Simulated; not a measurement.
# What a change does: geometry relaxation on Ti

System: Ti (P6/mmm, 3 atoms in the cell).
Method of run 1: DFT PBE, scalar-relativistic, plane waves, PAW, no spin polarisation.

The structure derives from a Materials Project entry. Text and figures count atoms from 1; the logs count them from 0 in places.

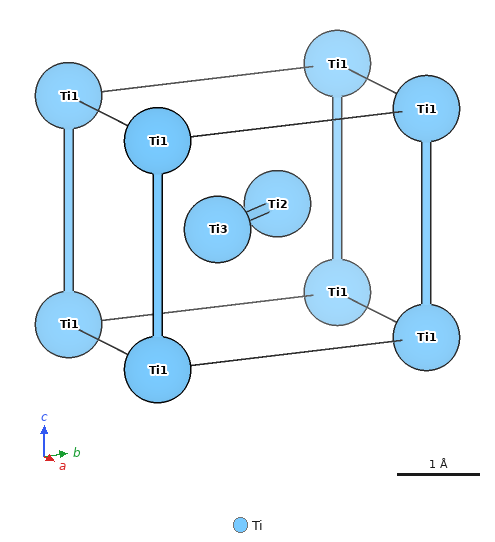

**Figure 1.** The input geometry (ball-and-stick view of the cell of the calculation, seen slightly off an axis; atoms are numbered from 1 in the order of the input).

### Input, run 1
```yaml
crystal:
  lattice:
    - [4.5673748306, 0.0, 0.0]
    - [-2.2836874153, 3.9554626319, 0.0]
    - [0.0, 0.0, 2.82624427]
  atoms:
    - { symbol: Ti, position: [0.0, 0.0, 0.0] }
    - { symbol: Ti, position: [0.33333333, 0.66666667, 0.5] }
    - { symbol: Ti, position: [0.66666667, 0.33333333, 0.5] }
basis:
  ecutwfc: 420
kpoints:
  mp_grid: { grid: [12, 12, 14] }
hamiltonian:
  xc: pbe
scf:
  occupations: { method: gaussian, width: 0.1 }
output:
  forces: true
  stress: true
  eigenvalues: true
relax:
  adjacent_minimum: "off"
  f_tol: 0.005
  max_steps: 80
  cell: { stress_tol: 0.05 }
```

Command:
```bash
dft run input.yaml --threads 4 --pin off --max-ram 8192MiB --backend cpu --events-out ev --progress --plain --runs-dir out
```

Hardware: 4 threads of Arm Neoverse V2, 24 GiB of memory available, shared host.

### Output, shortened to warnings, some set-up lines, iterations and results (run 1)
```
Basis set: ecut = 420 eV, 975 PW (Γ), exchange–correlation on 64×64×40 points (8 copies of the dense FFT grid, shifted against one another)
Symmetry: 24 space group operations
k-points: 152 of 2016
Initial density: superposition of atomic densities (neutral atoms: chi_scale 0, normalization atom), corrected by the library's trained network
[...]
SCF iter   1: F=—  HF=-7499.034838 eV  |F-HF|=—  |Δ(HF+E_count)|=         —  Δρ=1.09e-2  dr2=8.27e-2  ethr=1.77e-3  ⟨swp⟩=3.9  Hψ=11147  notcnv=0
SCF iter   2: F=—  HF=-7499.026976 eV  |F-HF|=—  |Δ(HF+E_count)|=   7.86e-3  Δρ=6.88e-3  dr2=3.86e-2  ethr=2.30e-4  ⟨swp⟩=1.0  Hψ=4561  notcnv=0
SCF iter   3: F=—  HF=-7499.022784 eV  |F-HF|=—  |Δ(HF+E_count)|=   4.19e-3  Δρ=8.77e-4  dr2=7.76e-4  ethr=1.07e-4  ⟨swp⟩=2.0  Hψ=4273  notcnv=0
SCF iter   4: F=—  HF=-7499.022753 eV  |F-HF|=—  |Δ(HF+E_count)|=   3.11e-5  Δρ=2.72e-4  dr2=7.67e-5  ethr=2.16e-6  ⟨swp⟩=2.0  Hψ=4173  notcnv=0
SCF iter   5: F=—  HF=-7499.022688 eV  |F-HF|=—  |Δ(HF+E_count)|=   6.55e-5  Δρ=6.71e-5  dr2=2.82e-6  ethr=2.13e-7  ⟨swp⟩=1.7  Hψ=3527  notcnv=0
[... 25 lines ...]
SCF iter   6: F=-7499.023671 eV  HF=-7499.023671 eV  |F-HF|=9.09e-13  |Δ(HF+E_count)|=  1.82e-12  Δρ=1.80e-8  dr2=6.01e-14  ethr=1.00e-12  ⟨swp⟩=1.0  Hψ=3344  notcnv=0
SCF iter   7: F=-7499.023671 eV  HF=-7499.023671 eV  |F-HF|=0.00e0  |Δ(HF+E_count)|=    0.00e0  Δρ=2.80e-9  dr2=8.35e-15  ethr=1.00e-12  ⟨swp⟩=1.0  Hψ=3344  notcnv=0
SCF iter   8: F=-7499.023671 eV  HF=-7499.023671 eV  |F-HF|=2.73e-12  |Δ(HF+E_count)|=    0.00e0  Δρ=5.03e-10  dr2=1.24e-16  ethr=1.00e-12  ⟨swp⟩=2.0  Hψ=9344  notcnv=0
SCF 4 converged in 8 iterations: F = -7499.023671 eV  dr2 = 1.24e-16
relax step   4: F+E_penalty+E_count = -7499.02367078 eV  Δ(F+E_penalty+E_count) = -3.686e-5 eV  max|allowed force component| = 2.220e-16 eV/Å  Δτ_max = 0.0000 Å  P = -0.007 …
basis re-selected at this cell: Δ(F+E_penalty+E_count) = -3.686e-5 eV, ΔP = -0.001 GPa vs the last step (what re-selecting the basis moved, of the pressure what is left beyond the Pulay correction that the steps carried, after the strain that the cell walked since its last selection, with what the …
SCF converged after 8 iterations
Free energy (F): -7499.023671 eV
Harris-Foulkes:  -7499.023671 eV  (|F-HF|=2.73e-12)
Internal energy: -7499.010259 eV  (E = F + TS)
E sigma→0 (E₀):  -7499.016965 eV
Entropy (-TS):   -0.013412 eV (-4.471 meV/atom)
Fermi energy:    13.464176 eV
--- Per-component energies (eV) ---
  E_band       = -466.329091
  E_kinetic    = 817.946588
  E_local      = -2426.922528  (includes V_loc(G=0)·N_el)
  E_nonlocal   = 24.467127
  E_hartree    = 998.724313
  E_xc         = -292.673176
  E_vxc        = -366.186785  (∫ρ·V_xc dr)
  E_paw        = -3143.018855  (= ΣΔE_a)
  E_vpaw       = -513.082486  (= ΣTr[D̂ρ^β])
  E_aug_tail   = 0.000368  (compensation charges beyond the density's cutoff)
  E_ewald      = -3477.534094
  E_smearing   = -0.013412  (= −TS)
  E_closure    = 0.000000  (closes the sum)
  Σ components = -7499.023671   (vs F -7499.023671, Δ=0.00e0)
--- Forces (eV/Å), atoms counted from 1 ---
  atom   1  Ti     0.00000000    -0.00000000     0.00000000
  atom   2  Ti    -0.00000000     0.00000000     0.00000000
  atom   3  Ti    -0.00000000    -0.00000000     0.00000000
  max |Σ_I F_I| component: 5.55e-17 eV/Å
--- Stress (GPa, compression-positive) ---
        0.009116       0.000000       0.000000
        0.000000       0.009116       0.000000
        0.000000       0.000000      -0.038060
  P = ⅓ Tr σ = -0.0066 GPa (-0.066 kbar)
--- Relaxed structure (3 steps of the walk, 3 accepted, 1 SCFs on fresh bases) ---
  F+E_penalty+E_count = -7499.02367078 eV   max|allowed force component| = 2.220e-16 eV/Å   (the final SCF, on the basis selected at the relaxed cell)
  cell:  # Å, volume = 51.4391 Å³
    - [4.579536302442998, 0.0, 0.0]
    - [-2.289768151221499, 3.965994775468692, 0.0]
    - [0.0, 0.0, 2.832172646413671]
  atoms:
    - { symbol: Ti, position: [-8.362590631172643e-36, -1.5553872666160632e-35, 0.0] }
    - { symbol: Ti, position: [0.33333333333333326, 0.6666666666666665, 0.49999999999999994] }
[...]
```

The input of run 2 differs as follows (lines with − go, lines with + come):
```diff
+  max_iter: 75
+magnetization:
+  spin_polarized: true
+  initial_magnetization: 40
```

How does run 2 compare with run 1?

The energy is the same within 0.01 meV per atom. With spin allowed, the absolute moment of the cell comes to 0.00 μB. The SCF takes 43 iterations over all geometry steps against 27. On the same kind of shared host run 2 took about 5.3 times as long. The two runs start from different initial densities, which also moves the count.

### Output, shortened to warnings, some set-up lines, iterations and results (run 2)
```
Warning: where an SCF of this run starts from atoms to list the orders of its open shells, Ti (sites 0, 1, 2, from 0) starts with 2.00 μB on its 3d shell, in the place of the 13.33 μB that the deck gives it: its open shells can hold no more by Hund's first rule. To start from spheres of the given moment, type scf.initial_density.shell_occupations: []
WARN: the starting moments were not kept: the SCF closed with an absolute magnetisation of 2.9e-6 μB, where they sum to 40 μB in size (3 sites). That is at most 0.1 of that sum. Measured as dr2_m measures the in/out step, that magnetisation stands 7.5e-13 eV from none, at or under the dr2_threshold of 1.0e-7 eV: it is no larger than a step whose dr2_m would equal this threshold. The system may …
Basis set: ecut = 420 eV, 975 PW (Γ), exchange–correlation on 64×64×40 points (8 copies of the dense FFT grid, shifted against one another)
Symmetry: 24 space group operations
k-points: 152 of 2016
Initial density: superposition of atomic densities (chi_scale 0.1, normalization cell)
[...]
SCF iter   1: F=—  HF=-7497.078806 eV  |F-HF|=—  |Δ(HF+E_count)|=         —  Δρ=8.39e-2 (↑8.39e-2 ↓3.84e-2)  dr2=1.63e0  dr2_m=1.65e0  M=3.492 μB ∫|m|=3.492 μB  β_m=0.30  …
SCF iter   2: F=—  HF=-7497.178461 eV  |F-HF|=—  |Δ(HF+E_count)|=   9.97e-2  Δρ=6.04e-2 (↑6.04e-2 ↓3.37e-2)  dr2=6.85e-1  dr2_m=9.83e-1  M=3.157 μB ∫|m|=3.157 μB  β_m=0.65  …
SCF iter   3: F=—  HF=-7498.512264 eV  |F-HF|=—  |Δ(HF+E_count)|=    1.33e0  Δρ=2.06e-2 (↑2.06e-2 ↓1.68e-2)  dr2=6.00e-2  dr2_m=1.55e-1  M=1.611 μB ∫|m|=1.612 μB  β_m=0.76  …
SCF iter   4: F=—  HF=-7499.046504 eV  |F-HF|=—  |Δ(HF+E_count)|=         —  Δρ=2.22e-2 (↑2.22e-2 ↓1.76e-2)  dr2=5.25e-1  dr2_m=1.24e-1  M=0.234 μB ∫|m|=0.324 μB  β_m=0.76  …
SCF iter   5: F=—  HF=-7499.176136 eV  |F-HF|=—  |Δ(HF+E_count)|=   1.30e-1  Δρ=2.82e-2 (↑2.82e-2 ↓2.72e-2)  dr2=2.93e0  dr2_m=1.57e-2  M=0.130 μB ∫|m|=0.226 μB  β_m=0.40  …
[... 41 lines ...]
SCF iter   4: F=—  HF=-7499.023671 eV  |F-HF|=—  |Δ(HF+E_count)|=   6.04e-8  Δρ=1.90e-7 (↑1.83e-7 ↓1.90e-7)  dr2=3.43e-11  dr2_m=8.06e-12  M=-0.000 μB ∫|m|=0.000 μB  β_m=0.78 …
SCF iter   5: F=—  HF=-7499.023671 eV  |F-HF|=—  |Δ(HF+E_count)|=  2.58e-10  Δρ=1.44e-7 (↑4.25e-8 ↓1.44e-7)  dr2=1.93e-11  dr2_m=2.49e-12  M=-0.000 μB ∫|m|=0.000 μB  β_m=0.70 …
SCF iter   6: F=-7499.023671 eV  HF=-7499.023671 eV  |F-HF|=9.09e-13  |Δ(HF+E_count)|=  3.09e-11  Δρ=3.84e-8 (↑3.84e-8 ↓3.70e-8)  dr2=1.35e-12  dr2_m=2.75e-13  M=-0.000 μB …
SCF 4 converged in 6 iterations: F = -7499.023671 eV  dr2 = 1.35e-12
relax step   4: F+E_penalty+E_count = -7499.02367078 eV  Δ(F+E_penalty+E_count) = -3.687e-5 eV  max|allowed force component| = 1.480e-16 eV/Å  Δτ_max = 0.0000 Å  P = -0.007 …
basis re-selected at this cell: Δ(F+E_penalty+E_count) = -3.687e-5 eV, ΔP = -0.001 GPa vs the last step (what re-selecting the basis moved, of the pressure what is left beyond the Pulay correction that the steps carried, after the strain that the cell walked since its last selection, with what the …
SCF converged after 6 iterations
Magnetization: -0.0000 μB (18.0000 up, 18.0000 down)
Absolute magnetization: 0.0000 μB (∫|ρ↑−ρ↓|, with the PAW one-centre terms)
Spin contamination: 0.0000 ħ² per cell (⟨S²⟩ above its minimum at these occupations)
Per-site moments (μB) at R_I (Å): [(2.5848730815412753e-6, 1.1682711020400758), (-1.5949283872779921e-6, 1.0906483615513904), (-1.5949283874252676e-6, 1.0906483615513904)]
Free energy (F): -7499.023671 eV
Harris-Foulkes:  -7499.023671 eV  (|F-HF|=9.09e-13)
Internal energy: -7499.010259 eV  (E = F + TS)
E sigma→0 (E₀):  -7499.016965 eV
Entropy (-TS):   -0.013412 eV (-4.471 meV/atom)
Fermi energy:    13.464184 eV
--- Per-component energies (eV) ---
  E_band       = -466.328784
  E_kinetic    = 817.946618
  E_local      = -2426.921713  (includes V_loc(G=0)·N_el)
  E_nonlocal   = 24.467118
  E_hartree    = 998.724026
  E_xc         = -292.673190
  E_vxc        = -366.186803  (∫ρ·V_xc dr)
  E_paw        = -3143.018853  (= ΣΔE_a)
  E_vpaw       = -513.082490  (= ΣTr[D̂ρ^β])
  E_aug_tail   = 0.000368  (compensation charges beyond the density's cutoff)
  E_ewald      = -3477.534633
  E_smearing   = -0.013412  (= −TS)
  E_closure    = 0.000000  (closes the sum)
  Σ components = -7499.023671   (vs F -7499.023671, Δ=0.00e0)
--- Forces (eV/Å), atoms counted from 1 ---
  atom   1  Ti     0.00000000     0.00000000     0.00000000
  atom   2  Ti    -0.00000000     0.00000000     0.00000000
  atom   3  Ti     0.00000000    -0.00000000     0.00000000
  max |Σ_I F_I| component: 1.85e-17 eV/Å
--- Stress (GPa, compression-positive) ---
        0.009173       0.000000       0.000000
       -0.000000       0.009173       0.000000
        0.000000       0.000000      -0.038018
  P = ⅓ Tr σ = -0.0066 GPa (-0.066 kbar)
--- Relaxed structure (3 steps of the walk, 3 accepted, 1 SCFs on fresh bases) ---
  F+E_penalty+E_count = -7499.02367078 eV   max|allowed force component| = 1.480e-16 eV/Å   (the final SCF, on the basis selected at the relaxed cell)
  cell:  # Å, volume = 51.4391 Å³
[...]
```

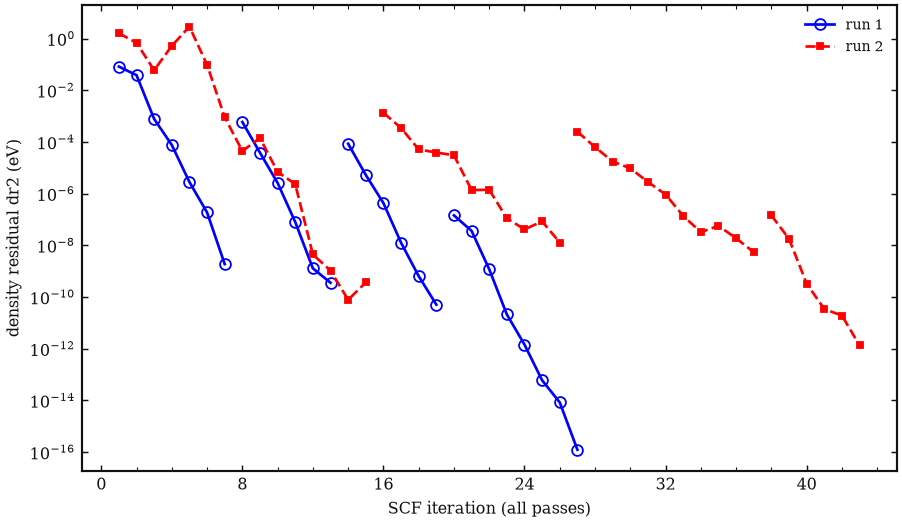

**Figure 2.** Convergence of the two runs: density residual dr2 against the SCF iteration. A break in a curve parts two SCF passes. Run 1 takes 27 iterations in all, and run 2 takes 43.

### The two runs side by side

| quantity | run 1 | run 2 |
| --- | --- | --- |
| outcome | converged | converged |
| free energy per atom (eV) | −2499.6746 | −2499.6746 |
| energy per atom, smearing taken to zero (eV) | −2499.6723 | −2499.6723 |
| gap on the mesh (eV) | 0.00 | 0.00 |
| pressure (GPa) | −0.01 | −0.01 |
| largest force (eV/Å) | 0.000 | 0.000 |
| SCF iterations | 27 | 43 |
| irreducible k-points | 152 | 152 |
| net moment of the cell (μB) | – | 0.00 |
| absolute moment of the cell (μB) | – | 0.00 |
| wall time (shared host) | 8.4 s | 44 s |

For run 2: The input was spoiled on purpose: an impossible spin (`magnetization`). It hardly changed the energy here: the run converged to that of the sound run within 1 meV per atom. Warnings: some starting moments were not kept.
